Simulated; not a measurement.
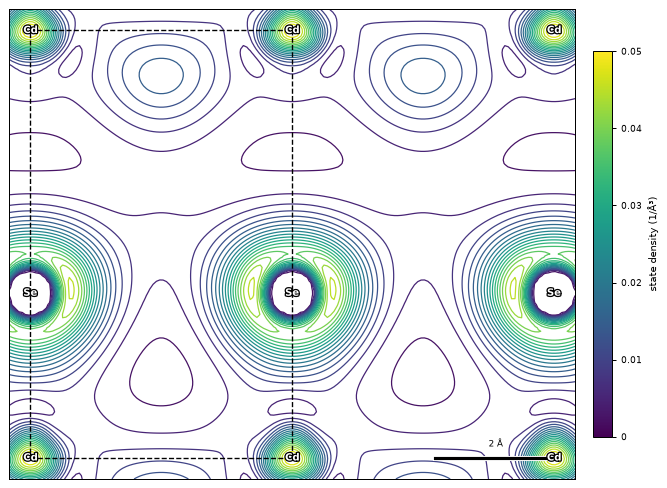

Figure 1: CdSe. Density of the Kohn–Sham states from −2.8 to −1.4 eV about the valence-band maximum (the middle third of the upper valence band), scaled to one electron a cell: a map on the (010) plane of the conventional cell.

Space group P6_3mc; the calculation finds a residual pressure of about 3 GPa at this fixed cell.

Theory: DFT PBE, scalar-relativistic, plane waves, PAW.

The plotted fields are those of the smooth pseudo-waves, so they aren't physical inside the PAW spheres.

### Which atoms and orbitals make up these states?

Löwdin projections on the PAW files' atomic orbitals give Se 4p (90 %).
In space (atomic cells sized by Bader volumes) the density divides as Se about 75 % and Cd about 25 %.

Of two timed runs behind this (inputs of 4 atoms), the shorter needed 22 s of wall time and the longer 80 s, on one thread of Arm Neoverse N1. The hosts were shared, so the times are rough. The program was a development build.
